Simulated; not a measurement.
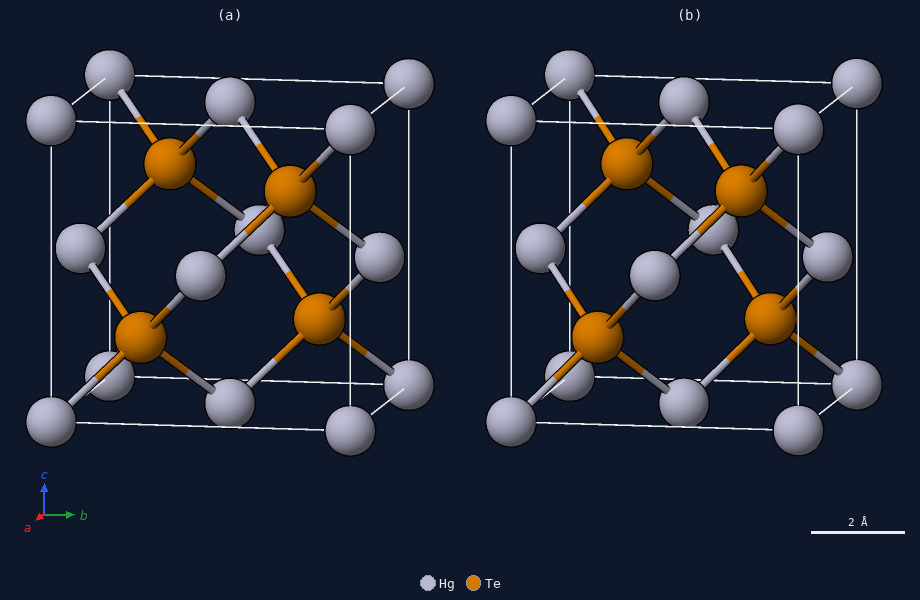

Left: crystalline HgTe (built on the measured structure type) at its r2SCAN-relaxed geometry. Right: the same structure after one change, at the same scale. Style: ball-and-stick. Shown: the conventional cell (4 times the calculation's cell), slightly off an axis. Lengths and directions refer to the drawn axes.

These are results of DFT, PBE, plane waves, PAW, not measurements. Settings: plane-wave cutoff 420 eV; k-point mesh 6 × 6 × 6; occupations fermi dirac; smearing width 0.02 eV; no spin polarisation.

What was changed?

Answer. The cell is strained by −4.0 % along b and none across it (volume −4.0 %). The atoms were relaxed with r2SCAN under that strain, and this is a single point on that geometry.

How do the computed properties respond?

Answer. Some distances before and after: Hg–Te 2.849 → 2.811 Å. The space group (tolerance 0.01 Å) goes from F-43m (No. 216) to I-4m2 (No. 119). The energy rises by 20.2 meV per atom. Pressure: 1.3 GPa before, 3.1 GPa after. The principal stresses (compression positive) are 3.4 GPa along b and 2.9 GPa across it. All forces vanish by symmetry.

Timing: of two timed runs behind this (PBE single point; inputs of 2 atoms), the shorter needed 2.2 s of wall time and the longer 2.8 s, on 4 threads of Arm Neoverse N1. Launch command: `dft run input.yaml --threads 4 --pin off --max-ram 5529MiB --backend cpu --events-out ev --progress --plain --runs-dir out`. The hosts were shared, so the times are rough. The program was a development build.
